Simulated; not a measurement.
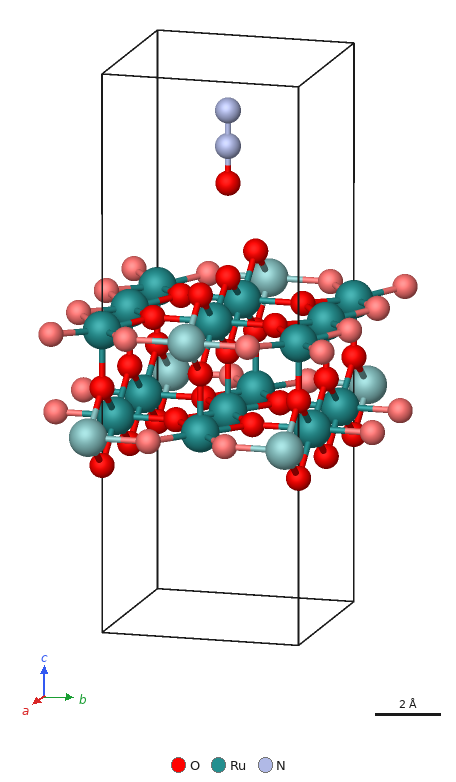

Figure 1. The input geometry (ball-and-stick view of the cell of the calculation, with the vacuum cut short, seen slightly off an axis; neighbours outside the cell are drawn fainter).

## Ru8N2O17: single-point calculation (part 1 of 2)

Ru8N2O17 (slab, 27 atoms in the cell), computed with DFT PBE+D3(BJ), scalar-relativistic, plane waves, PAW, no spin polarisation.

The structure derives from an entry of the Crystallography Open Database. It belongs to a series of runs on one base structure; here: the whole at its places in the relaxed adsorbed structure. Figures and captions count atoms from 1; the log counts them from 0 in places.

The input
```yaml
crystal:
  lattice:
    - [6.2228667952, 0.0, 0.0]
    - [0.0, 6.3614125827, 0.0]
    - [0.0, 0.0, 26.0910557518]
  atoms:
    - { symbol: O, position: [0.0, 0.0, 0.3066184855] }
    - { symbol: O, position: [0.5, 0.0, 0.3066184855] }
    - { symbol: Ru, position: [0.0, 0.5, 0.3539996548] }
    - { symbol: Ru, position: [0.5, 0.5, 0.3539996548] }
    - { symbol: Ru, position: [0.25, 0.0, 0.3539996548] }
    - { symbol: Ru, position: [0.75, 0.0, 0.3539996548] }
    - { symbol: O, position: [0.25, 0.3056682043, 0.3539996548] }
    - { symbol: O, position: [0.75, 0.3056682043, 0.3539996548] }
    - { symbol: O, position: [0.25, 0.6943317957, 0.3539996548] }
    - { symbol: O, position: [0.75, 0.6943317957, 0.3539996548] }
    - { symbol: O, position: [0.0, 0.0, 0.4013808242] }
    - { symbol: O, position: [0.5, 0.0, 0.4013808242] }
    - { symbol: O, position: [0.0, 0.5, 0.4265002568] }
    - { symbol: O, position: [0.5, 0.5, 0.4269972547] }
    - { symbol: Ru, position: [0.0, 0.0, 0.4722405697] }
    - { symbol: Ru, position: [0.5, 0.0, 0.4723552676] }
    - { symbol: Ru, position: [0.2449545279, 0.5, 0.4775876876] }
    - { symbol: Ru, position: [0.7550454721, 0.5, 0.4775876876] }
    - { symbol: O, position: [0.249401189, 0.8103272626, 0.4774547883] }
    - { symbol: O, position: [0.750598811, 0.8103272626, 0.4774547883] }
    - { symbol: O, position: [0.249401189, 0.1896727374, 0.4774547883] }
    - { symbol: O, position: [0.750598811, 0.1896727374, 0.4774547883] }
    - { symbol: O, position: [0.0, 0.5, 0.523260303] }
    - { symbol: O, position: [0.5, 0.5, 0.5177030095] }
    - { symbol: "N", position: [0.5, 0.5, 0.722406289] }
    - { symbol: "N", position: [0.5, 0.5, 0.6788183644] }
    - { symbol: O, position: [0.5, 0.5, 0.6332289669] }
basis:
  ecutwfc: 420
kpoints:
  mp_grid: { grid: [3, 3, 1] }
hamiltonian:
  xc: pbe
  dispersion: d3bj
scf:
  occupations: { method: gaussian, width: 0.1 }
output:
  forces: true
  eigenvalues: true
  write_density: true
  volumetric_format: npy
efield:
  axis: 3
  dipole_correction: true
  ramp_width: 0.04
```

Launched with:
```bash
dft run input.yaml --threads 8 --pin off --max-ram 20480MiB --backend cpu --events-out ev --progress --plain --runs-dir out
```

Output
```
Engine: dft, x86_64-unknown-linux-gnu
Pseudopotentials: kind: paw
Pseudopotential: O, paw, valence charge 6, recommended cutoff 420 eV (normal), O.paw
Pseudopotential: Ru, paw, valence charge 16, recommended cutoff 420 eV (normal), Ru.paw
Pseudopotential: N, paw, valence charge 5, recommended cutoff 420 eV (normal), N.paw
Functional definition: PBE
  parameter kappa = 0.804
  parameter beta = 0.06672455060314922
  exchange = pbe_x(kappa = kappa, mu = beta*pi^2/3)
  correlation = pbe_c(beta = beta)
Crystal: 27 atoms, lattice volume = 1032.846 Å³
Basis set: ecut = 420 eV, 20191 PW (Γ), exchange–correlation on 90×90×360 points (8 copies of the dense FFT grid, shifted against one another)
Bands: 147, of which v1, the nominal top of the filled ones, is band 120 counted from 1 (119 counted from 0)
Symmetry: 4 space group operations
Space group: Pmm2 (ITA 25), of the structure as read, at distance tolerance 1.0e-4 Å
k-points: 4 of 9
Non-local potential: O, projectors of the file, l = 0: 2, l = 1: 2, l = 2: 1
Non-local potential: Ru, projectors of the file, l = 0: 3, l = 1: 2, l = 2: 2, l = 3: 1
Non-local potential: N, projectors of the file, l = 0: 2, l = 1: 2, l = 2: 1
PAW form: soft (Blöchl's): semilocal exchange-correlation on the pseudo side does not see the compensation charge
PAW one-centre angular grid: O, 110 points (default); XC on 64 Gauss nodes
PAW one-centre angular grid: Ru, 590 points (default); XC on 64 Gauss nodes
PAW one-centre angular grid: N, 110 points (default); XC on 64 Gauss nodes
Initial density: superposition of atomic densities (neutral atoms: chi_scale 0, normalization atom), corrected by the library's trained network
Initial wavefunctions: pseudopotential atomic-orbital guess
Functional: x = pbe(κ = 0.804, μ = 0.2195149727645171), c = pbe(β = 0.06672455060314922)
SCF iter   1: F=—  HF=-57423.922086 eV  |F-HF|=—  |Δ(HF+E_count)|=         —  Δρ=9.43e-3  dr2=1.30e0  ethr=1.77e-3  p=0.008 e·Å  D=1.44e-3 V/Å  ΔV_dip=-0.04 eV  dr2_dipole=6.35e-2  V_vac-E_F(+/−)=5.65/5.68 eV  ⟨swp⟩=6.5  Hψ=2366  notcnv=0  defer=15
efield: sawtooth ramp at fractional position 0.9945 (placed from the atoms, in the widest stretch of the axis that holds none; the zero of the levels goes with the place), width 0.0400; the density the first Hamiltonian is built on has a dipole p = 0.008 e·Å; the dipole correction subtracts the counter field D = 1.44e-3 V/Å, which shifts the + side's vacuum level by -0.04 eV against the − side's; the planar-averaged density in the ramp window peaks in size at 9.7e-6 e/Å³
preconditioner: auto → LDOS  [metal: Δε(μ)=0.030 eV  Ē_g=9.750 eV  σ=0.100 eV  W_gap=0.16  n_scr=152 (ndim 8)  ℏωp=15.3 eV  f_vac=0.683  D(μ)=16.09/eV (n_scr^D=84)  β→1.0]
SCF iter   2: F=—  HF=-57423.972094 eV  |F-HF|=—  |Δ(HF+E_count)|=   5.00e-2  Δρ=8.61e-3  dr2=8.10e-1  ethr=5.43e-4  p=0.038 e·Å  D=6.69e-3 V/Å  ΔV_dip=-0.17 eV  dr2_dipole=1.85e-2  V_vac-E_F(+/−)=5.53/5.70 eV  ⟨swp⟩=2.0  Hψ=1081  notcnv=0  defer=55
SCF iter   3: F=—  HF=-57423.852768 eV  |F-HF|=—  |Δ(HF+E_count)|=   1.19e-1  Δρ=2.02e-3  dr2=3.40e-2  ethr=3.37e-4  p=0.013 e·Å  D=2.24e-3 V/Å  ΔV_dip=-0.06 eV  dr2_dipole=1.37e-4  V_vac-E_F(+/−)=5.65/5.71 eV  ⟨swp⟩=2.0  Hψ=874  notcnv=0  defer=43
SCF iter   4: F=—  HF=-57423.855270 eV  |F-HF|=—  |Δ(HF+E_count)|=   2.50e-3  Δρ=1.47e-3  dr2=3.09e-2  ethr=1.42e-5  p=0.036 e·Å  D=6.30e-3 V/Å  ΔV_dip=-0.16 eV  dr2_dipole=1.62e-4  V_vac-E_F(+/−)=5.55/5.72 eV  ⟨swp⟩=3.0  Hψ=969  notcnv=0  defer=33
SCF iter   5: F=—  HF=-57423.853185 eV  |F-HF|=—  |Δ(HF+E_count)|=   2.09e-3  Δρ=7.37e-4  dr2=7.03e-3  ethr=1.29e-5  p=0.019 e·Å  D=3.30e-3 V/Å  ΔV_dip=-0.09 eV  dr2_dipole=2.45e-4  V_vac-E_F(+/−)=5.63/5.72 eV  ⟨swp⟩=2.0  Hψ=842  notcnv=0  defer=33
SCF iter   6: F=—  HF=-57423.852911 eV  |F-HF|=—  |Δ(HF+E_count)|=   2.73e-4  Δρ=3.12e-4  dr2=1.25e-3  ethr=2.93e-6  p=0.022 e·Å  D=3.79e-3 V/Å  ΔV_dip=-0.10 eV  dr2_dipole=3.83e-5  V_vac-E_F(+/−)=5.62/5.72 eV  ⟨swp⟩=2.0  Hψ=860  notcnv=0  defer=33
SCF iter   7: F=—  HF=-57423.853300 eV  |F-HF|=—  |Δ(HF+E_count)|=   3.89e-4  Δρ=1.02e-4  dr2=1.31e-4  ethr=5.20e-7  p=0.023 e·Å  D=3.95e-3 V/Å  ΔV_dip=-0.10 eV  dr2_dipole=2.47e-6  V_vac-E_F(+/−)=5.61/5.72 eV  ⟨swp⟩=2.0  Hψ=913  notcnv=0  defer=34
SCF iter   8: F=—  HF=-57423.853433 eV  |F-HF|=—  |Δ(HF+E_count)|=   1.33e-4  Δρ=3.10e-5  dr2=1.28e-5  ethr=5.46e-8  p=0.023 e·Å  D=4.00e-3 V/Å  ΔV_dip=-0.10 eV  dr2_dipole=5.67e-7  V_vac-E_F(+/−)=5.61/5.72 eV  ⟨swp⟩=2.0  Hψ=859  notcnv=0  defer=34
SCF iter   9: F=—  HF=-57423.852988 eV  |F-HF|=—  |Δ(HF+E_count)|=   4.45e-4  Δρ=1.58e-5  dr2=2.65e-6  ethr=5.33e-9  p=0.023 e·Å  D=4.03e-3 V/Å  ΔV_dip=-0.11 eV  dr2_dipole=1.30e-7  V_vac-E_F(+/−)=5.61/5.72 eV  ⟨swp⟩=2.2  Hψ=979  notcnv=0  defer=34
SCF iter  10: F=—  HF=-57423.852992 eV  |F-HF|=—  |Δ(HF+E_count)|=   4.23e-6  Δρ=6.81e-6  dr2=5.02e-7  ethr=1.10e-9  p=0.023 e·Å  D=4.05e-3 V/Å  ΔV_dip=-0.11 eV  dr2_dipole=5.66e-9  V_vac-E_F(+/−)=5.61/5.72 eV  ⟨swp⟩=2.0  Hψ=665  notcnv=0  defer=34
SCF iter  11: F=—  HF=-57423.852994 eV  |F-HF|=—  |Δ(HF+E_count)|=   1.07e-6  Δρ=3.27e-6  dr2=1.13e-7  ethr=4.17e-11  p=0.023 e·Å  D=4.06e-3 V/Å  ΔV_dip=-0.11 eV  dr2_dipole=8.84e-10  V_vac-E_F(+/−)=5.61/5.72 eV  ⟨swp⟩=17.2  Hψ=2725  notcnv=0
SCF iter  12: F=-57423.852994 eV  HF=-57423.852994 eV  |F-HF|=2.21e-7  |Δ(HF+E_count)|=   4.26e-7  Δρ=1.48e-6  dr2=2.32e-8  ethr=4.17e-11  p=0.023 e·Å  D=4.06e-3 V/Å  ΔV_dip=-0.11 eV  dr2_dipole=6.23e-11  V_vac-E_F(+/−)=5.61/5.72 eV  ⟨swp⟩=5.2  Hψ=1979  notcnv=0
SCF 1 converged in 12 iterations: F = -57423.852994 eV  dr2 = 2.32e-8
  greatest PAW one-centre occupation: 0.998 electrons in one spin orbital (limit 2), on the Ru atom at site 2 (counted from 0), in its partial waves of l = 0
```

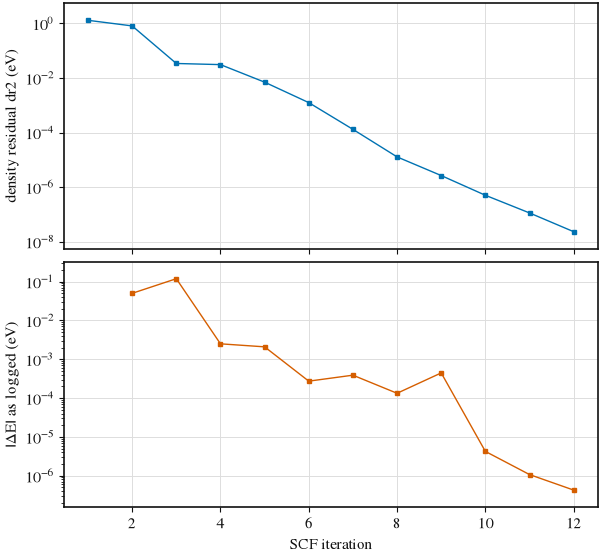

Figure 2. Convergence of the self-consistent field: density residual dr2 and size of the energy change against the SCF iteration. The residual falls at every step.

```
SCF converged after 12 iterations
Free energy (F): -57423.852994 eV
Harris-Foulkes:  -57423.852994 eV  (|F-HF|=2.21e-7)
Internal energy: -57423.765701 eV  (E = F + TS)
E sigma→0 (E₀):  -57423.809348 eV
Entropy (-TS):   -0.087293 eV (-3.233 meV/atom)
Fermi energy:    -0.675883 eV
Dipole field:    D = 0.004068 V/Å  (p = 0.023218 e·Å, saw-weighted, corrected)
Work function:   Φ+ = 5.6136 eV   Φ− = 5.7197 eV
Levels:          The Fermi level and band energies are counted from a zero that moves with the ramp; work functions are not
--- Per-component energies (eV) ---
  E_band       = -4726.293249
  E_kinetic    = 7291.407074
  E_local      = -311545.055364  (includes V_loc(G=0)·N_el)
  E_nonlocal   = 3667.965897
  E_hartree    = 150941.466979
  E_xc         = -2862.271875
  E_vxc        = -3617.833635  (∫ρ·V_xc dr)
  E_paw        = -30621.433826  (= ΣΔE_a)
  E_vpaw       = -2407.863007  (= ΣTr[D̂ρ^β])
  E_aug_tail   = 0.039784  (compensation charges beyond the density's cutoff)
  E_efield     = 0.000047  (sawtooth field / dipole correction)
  E_vefield    = 2.102245  (∫n·V_field dr)
  E_ewald      = 125707.841040
  E_disp       = -3.725456  (pairwise vdW)
  E_smearing   = -0.087293  (= −TS)
  E_closure    = 0.000000  (closes the sum)
  Σ components = -57423.852994   (vs F -57423.852994, Δ=0.00e0)
--- Forces (eV/Å), atoms counted from 1 ---
  atom   1  O     -0.00000000    -0.00000000     1.34817385
  atom   2  O     -0.00000000    -0.00000000     1.37009143
  atom   3  Ru    -0.00000000     0.00000000     1.77135429
  atom   4  Ru    -0.00000000     0.00000000     2.03346343
  atom   5  Ru     0.02705771    -0.00000000    -2.31667091
  atom   6  Ru    -0.02705771     0.00000000    -2.31667091
  atom   7  O      0.06366234     0.59437591    -0.60231492
  atom   8  O     -0.06366234     0.59437591    -0.60231492
  atom   9  O      0.06366234    -0.59437591    -0.60231492
  atom  10  O     -0.06366234    -0.59437591    -0.60231492
  atom  11  O     -0.00000000    -0.00000000     0.24127812
  atom  12  O     -0.00000000    -0.00000000     0.26813896
  atom  13  O     -0.00000000     0.00000000     0.01513469
  atom  14  O     -0.00000000     0.00000000     0.00637766
  atom  15  Ru    -0.00000000     0.00000000     0.00056834
  atom  16  Ru     0.00000000     0.00000000    -0.00104617
  atom  17  Ru    -0.00824869    -0.00000000    -0.00562911
  atom  18  Ru     0.00824869     0.00000000    -0.00562911
  atom  19  O      0.00287081     0.00531567    -0.00251846
  atom  20  O     -0.00287081     0.00531567    -0.00251846
  atom  21  O      0.00287081    -0.00531567    -0.00251846
  atom  22  O     -0.00287081    -0.00531567    -0.00251846
  atom  23  O      0.00000000    -0.00000000    -0.00245252
  atom  24  O     -0.00000000    -0.00000000     0.00797243
  atom  25  N     -0.00000000     0.00000000     0.00234519
  atom  26  N     -0.00000000    -0.00000000     0.03194832
  atom  27  O      0.00000000    -0.00000000    -0.02952118
  max |Σ_I F_I| component: 1.07e-4 eV/Å
--- Band table (eV) ---
```

Run time: the PBE+D3(BJ) single point behind this (27 atoms in its input) needed 21 s on 8 threads of AMD EPYC 7R43 (Zen 3), with a peak memory of 2.7 GiB. The host was shared, and the program was a development build.
